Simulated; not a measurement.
## Run report: C24Cl, single-point calculation (part 1 of 3)

System: C24Cl (slab, 25 atoms in the cell).
Method: DFT PBE+D3(BJ), scalar-relativistic, plane waves, PAW, PAW set soft_1, spin-polarised.

The structure derives from an entry of the Crystallography Open Database. Figures and captions count atoms from 1; the log counts them from 0 in places.

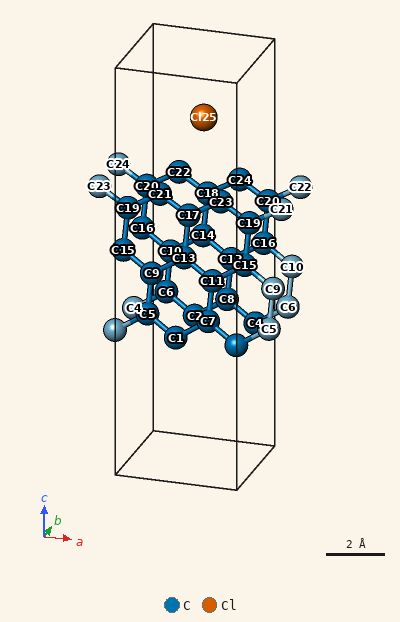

The input geometry (ball-and-stick view of the cell of the calculation, with the vacuum cut short, seen slightly off an axis; neighbours outside the cell are drawn fainter; atoms are numbered from 1 in the order of the input). An atom can appear more than once, as a periodic image.

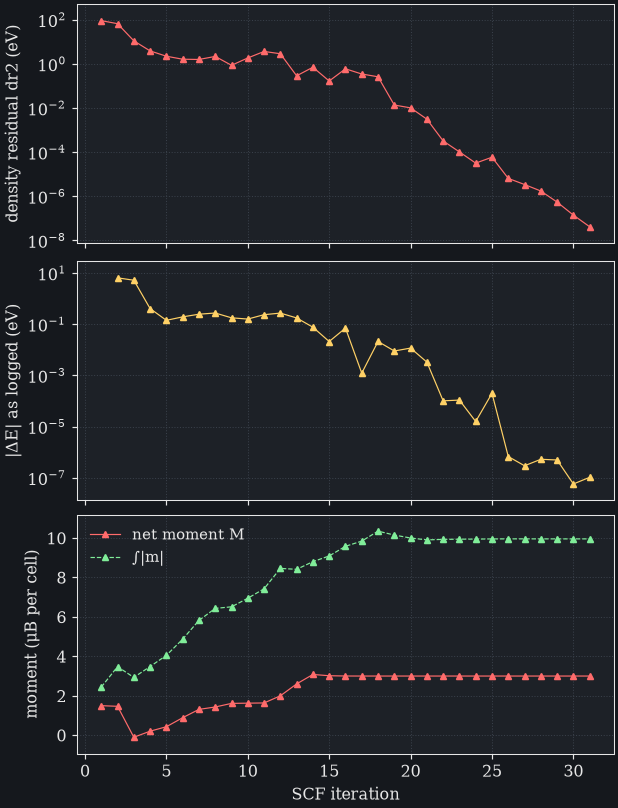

Convergence of the self-consistent field: density residual dr2, size of the energy change and magnetic moment against the SCF iteration. The residual falls unevenly and jumps up by a factor of two or more 3 times on the way down. The net moment goes from 1.5 to 3.0 μB per cell, with excursions between −0.1 and 3.1 on the way.

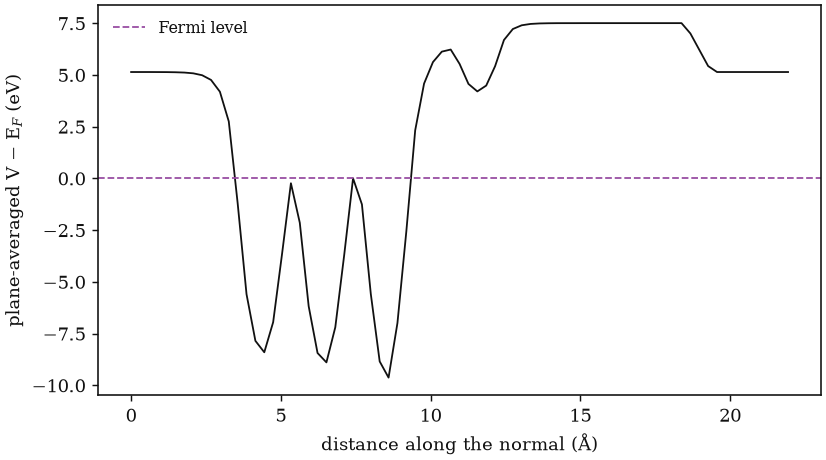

Plane average of the electrostatic potential energy of an electron across the cell, from the Fermi level. The vacuum level lies 7.51 eV above the Fermi level on the upper side and 5.14 eV on the lower.

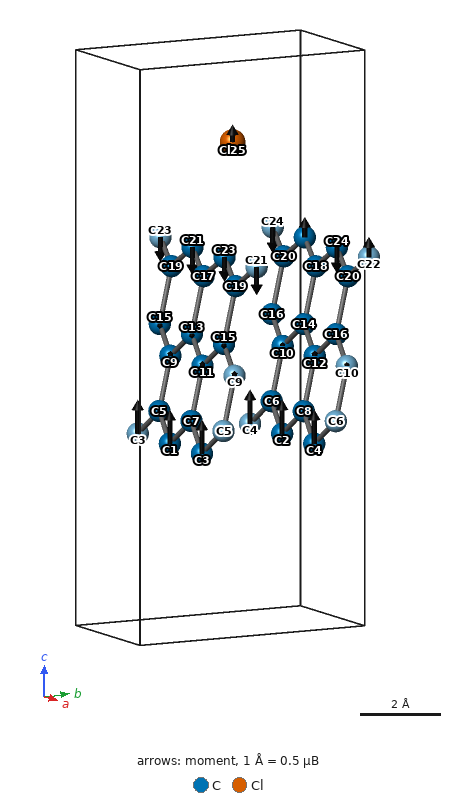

Magnetic moments of the sites as black arrows (ball-and-stick view of the cell of the calculation, with the vacuum cut short, seen slightly off an axis; neighbours outside the cell are drawn fainter; atoms are numbered from 1 in the order of the input); small moments hardly show. The run is collinear, so the axis drawn is arbitrary. Site moments: C2, C4 (0.44 μB); C1, C3 (0.43 μB); C21 (−0.36 μB); C24 (−0.33 μB); C23 (−0.32 μB); C22 (0.26 μB); Cl25 (0.22 μB), among others. They are counted near the atoms and needn't add up to the moment of the cell.

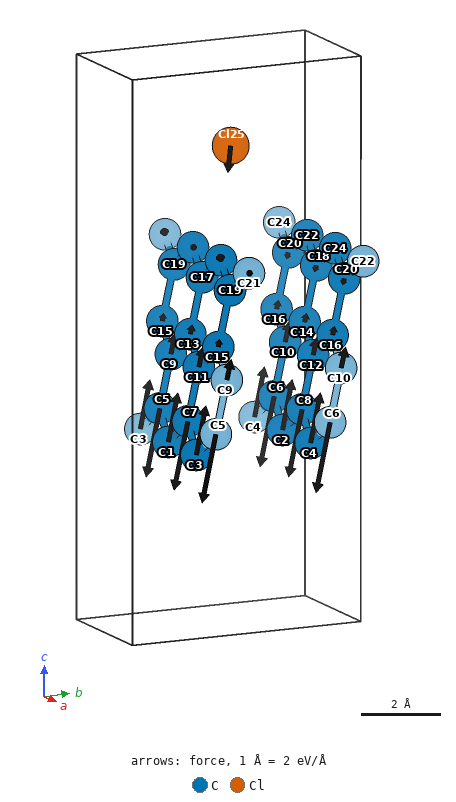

Forces on the atoms as black arrows (ball-and-stick view of the cell of the calculation, with the vacuum cut short, seen slightly off an axis; neighbours outside the cell are drawn fainter; atoms are numbered from 1 in the order of the input); the smallest are left out. The largest act on C6 (3.73 eV/Å); C7 (3.64 eV/Å); C5 (3.63 eV/Å); C8 (3.58 eV/Å), among others. The geometry is not a stationary point of this energy.

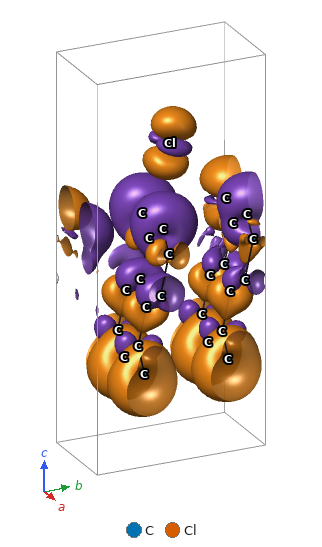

Isosurfaces of the spin density at +0.03 (orange) and −0.03 e/Å³ (purple), seen slightly off an axis. Sticks mark near contacts. The largest spin moments sit on C: +0.4 μB (×4) and −0.3 μB (×3) in one cell of 25 atoms: ferrimagnetic. The cell of the calculation (25 atoms) carries 3.0 μB net. In a PAW calculation such maps are meaningful between the atoms, not at the nuclei.

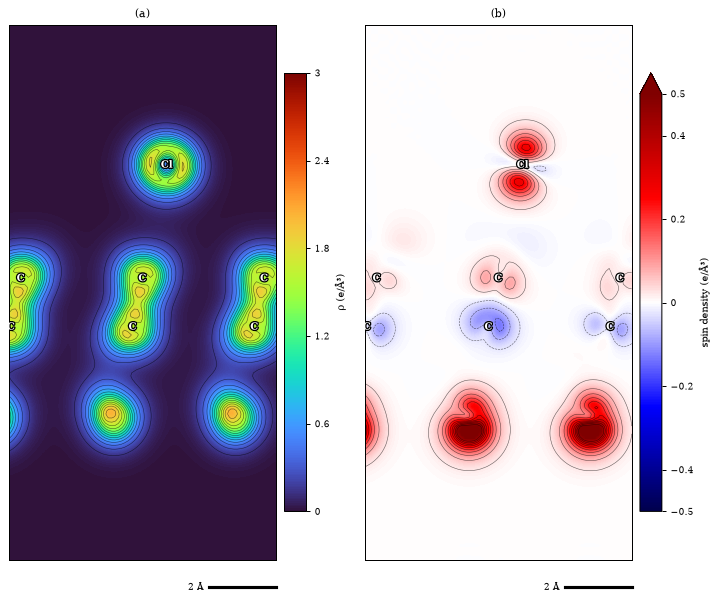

(a) valence electron density; (b) magnetisation density (up minus down) on the (11̄0) plane of the calculation cell, a cut from vacuum to vacuum. C–C (1.49 Å): ρ is about 1.7 e/Å³ halfway. The density dies away to nearly zero in the vacuum. The largest spin moments sit on C: +0.4 μB (×4) and −0.3 μB (×3) in one cell of 25 atoms: ferrimagnetic. The cell of the calculation (25 atoms) carries 3.0 μB net.

These pictures come from the run below.

Input
```yaml
crystal:
  lattice:
    - [4.9299148964, 0.0, 0.0]
    - [-2.4649574482, 6.8655575602, 0.0]
    - [0.0, 0.0, 22.2276622644]
  atoms:
    - { symbol: C, position: [0.4018120009, 0.3036240018, 0.1799559464] }
    - { symbol: C, position: [0.4018120009, 0.8036240018, 0.1799559464] }
    - { symbol: C, position: [0.9018120009, 0.3036240018, 0.1799559464] }
    - { symbol: C, position: [0.9018120009, 0.8036240018, 0.1799559464] }
    - { symbol: C, position: [0.1626401228, 0.3252802456, 0.2112622584] }
    - { symbol: C, position: [0.1626401228, 0.8252802456, 0.2112622584] }
    - { symbol: C, position: [0.6626401228, 0.3252802456, 0.2112622584] }
    - { symbol: C, position: [0.6626401228, 0.8252802456, 0.2112622584] }
    - { symbol: C, position: [0.1840380628, 0.3680761257, 0.2739086929] }
    - { symbol: C, position: [0.1840380628, 0.8680761256, 0.2739086929] }
    - { symbol: C, position: [0.6840380628, 0.3680761257, 0.2739086929] }
    - { symbol: C, position: [0.6840380628, 0.8680761256, 0.2739086929] }
    - { symbol: C, position: [0.4447372324, 0.3894666362, 0.3044210713] }
    - { symbol: C, position: [0.4447372324, 0.8894666362, 0.3044210713] }
    - { symbol: C, position: [0.9447372324, 0.3894666362, 0.3044210713] }
    - { symbol: C, position: [0.9447372324, 0.8894666362, 0.3044210713] }
    - { symbol: C, position: [0.4674579614, 0.4348943234, 0.3699089568] }
    - { symbol: C, position: [0.4674579614, 0.9348943234, 0.3699089568] }
    - { symbol: C, position: [0.9674579614, 0.4348943234, 0.3699089568] }
    - { symbol: C, position: [0.9674579614, 0.9348943234, 0.3699089568] }
    - { symbol: C, position: [0.2271533028, 0.4542694799, 0.3971475794] }
    - { symbol: C, position: [0.2271533028, 0.9542694799, 0.3971475794] }
    - { symbol: C, position: [0.7271533028, 0.4542694799, 0.3971475794] }
    - { symbol: C, position: [0.7271533028, 0.9542694799, 0.3971475794] }
    - { symbol: Cl, position: [0.5604866361, 0.5376028133, 0.5231167419], spin: 1.0 }
basis:
  ecutwfc: 420
kpoints:
  mp_grid: { grid: [6, 4, 1] }
hamiltonian:
  xc: pbe
  pseudopotentials: { kind: paw, paw: { folder: soft_1 } }
  dispersion: d3bj
scf:
  occupations: { method: gaussian, width: 0.05 }
output:
  forces: true
  eigenvalues: true
  populations: true
  write_density: true
  write_potential: true
  elf: true
  volumetric_format: npy
magnetization:
  spin_polarized: true
efield:
  axis: 3
  dipole_correction: true
  ramp_width: 0.04
```

Launch command:
```bash
dft run input.yaml --threads 4 --pin off --max-ram 12288MiB --backend cpu --events-out ev --progress --plain --runs-dir out
```

What the program printed
```
Engine: dft, aarch64-unknown-linux-gnu
Pseudopotentials: kind: paw
Pseudopotential: C, paw, valence charge 4, recommended cutoff 420 eV (normal), [file]
Pseudopotential: Cl, paw, valence charge 7, recommended cutoff 420 eV (normal), [file]
Functional definition: PBE
  parameter kappa = 0.804
  parameter beta = 0.06672455060314922
  exchange = pbe_x(kappa = kappa, mu = beta*pi^2/3)
  correlation = pbe_c(beta = beta)
Crystal: 25 atoms, lattice volume = 752.331 Å³
Basis set: ecut = 420 eV, 14697 PW (Γ), exchange–correlation on 72×100×300 points (8 copies of the dense FFT grid, shifted against one another)
Bands: 77, of which v1, the nominal top of the filled ones, is band 52 counted from 1 (51 counted from 0)
Symmetry: 1 space group operations
k-points: 14 of 24 (time reversal used)
Non-local potential: C, projectors of the file, l = 0: 2, l = 1: 2, l = 2: 1
Non-local potential: Cl, projectors of the file, l = 0: 2, l = 1: 2, l = 2: 1
PAW form: soft (Blöchl's): semilocal exchange-correlation on the pseudo side does not see the compensation charge
PAW one-centre angular grid: C, 110 points (default); XC on 64 Gauss nodes
PAW one-centre angular grid: Cl, 110 points (default); XC on 64 Gauss nodes
Starting moments: Σ|m| = 1 μB on 1 of 25 sites
Initial wavefunctions: pseudopotential atomic-orbital guess
Functional: x = pbe(κ = 0.804, μ = 0.2195149727645171), c = pbe(β = 0.06672455060314922)
```

Timing: a run of the PBE+D3(BJ) single point behind this (25 atoms in its input) needed 1.7 min (wall time) on 4 threads of Arm Neoverse V2, with a peak memory of 2.1 GiB. The host was shared, and the program was a development build.
